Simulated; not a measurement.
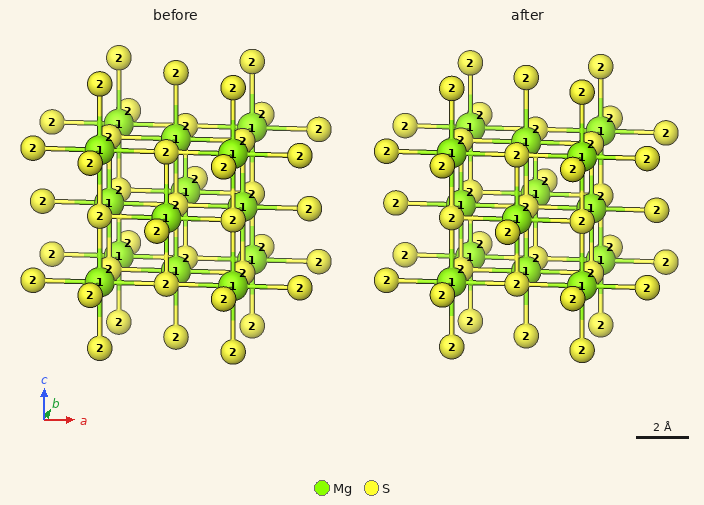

Left: a symmetric starting cell of MgS. Right: the same structure after one change, at the same scale. A ball-and-stick model of the conventional cell (4 times the calculation's cell), seen from a free direction. Lengths and directions refer to the drawn axes.

All numbers below come from an electronic-structure code, DFT PBE, scalar-relativistic, plane waves, PAW. Set-up: plane-wave cutoff 420 eV; k-point mesh 8 × 8 × 8; occupations gaussian; smearing width 0.02 eV; no spin polarisation.

> Which change leads from the left to the right?

All lengths are scaled by −2.3 % (volume −6.7 %), the atoms keeping their fractional coordinates. No relaxation follows. The starting cell wasn't computed here and needn't be at equilibrium, so the pressure needn't be due to the change alone.

> And its effect?

The pressure is 7.4 GPa (not all of it need come from the change, since the unchanged cell can be under pressure at this level too). All forces vanish by symmetry. Among the bonded contacts that change: Mg–S 2.602 → 2.542 Å. The space group stays Fm-3m (No. 225).

Run time: the PBE single point behind this (2 atoms in its input) took 3 s (wall time) on one thread (processor not recorded). Command: `dft run input.yaml --threads 1 --pin off --max-ram 1331MiB --backend cpu --events-out ev --progress --plain --runs-dir out`. The program was a development build.
